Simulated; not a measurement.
LaAgSb2

```
CELL_PARAMETERS angstrom
4.40377 0.00000 0.00000
0.00000 4.40377 0.00000
0.00000 0.00000 11.09305
ATOMIC_POSITIONS crystal
La 0.00000 0.50000 0.26171
La 0.50000 0.00000 0.73829
Ag 0.00000 0.00000 0.00000
Ag 0.50000 0.50000 0.00000
Sb 0.00000 0.50000 0.83270
Sb 0.50000 0.00000 0.16730
Sb 0.00000 0.00000 0.50000
Sb 0.50000 0.50000 0.50000
```

Space group P4/nmm; a cell that goes back to a database of computed crystals (as listed there, or changed since), not necessarily the ambient phase.

These are results of DFT r2SCAN, scalar-relativistic, plane waves, PAW, not measurements.

Question: Predict the valence pseudo-density and electron localisation function between the atoms.

Answer: Ag–Sb (2.88 Å): the density is about 0.27 e/Å³ at the midpoint; the ELF is about 0.35 at the midpoint: no localised pair shows between them.
La–Sb (3.44 Å): ρ at the midpoint is about 0.15 e/Å³; the ELF peaks at about 0.65 in the valence shell of Sb, 1.4 Å from its nucleus, and drops to about 0.15 between the two atoms.

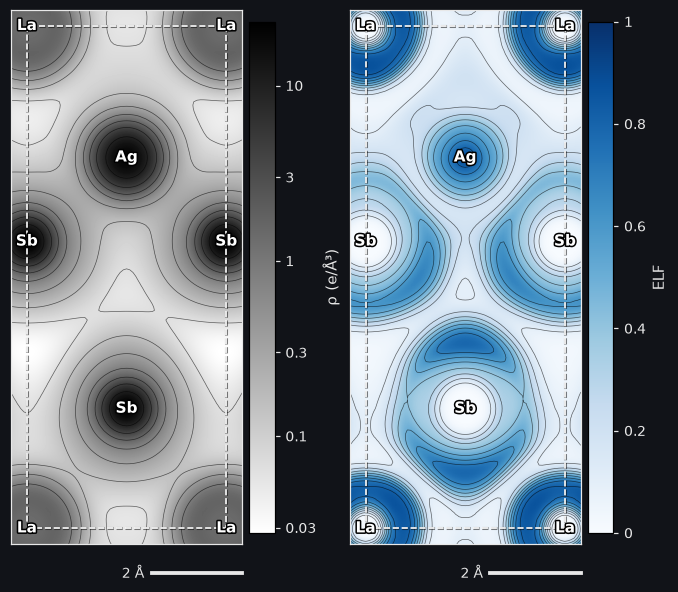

Computed valence pseudo-density and electron localisation function on the (100) plane of the conventional cell, in this order. 

Core electrons are frozen (PAW), and the valence fields are smoothed inside the atomic spheres.

The r2SCAN cell relaxation behind this (8 atoms in its input) took 2.3 min of wall time on 4 threads of Arm Neoverse V1, with a peak memory of 1.5 GiB. Launch command: `dft run input.yaml --threads 4 --pin off --max-ram 10240MiB --backend cpu --events-out ev --progress --plain --runs-dir out`. The host was shared with other jobs. The program was a development build.
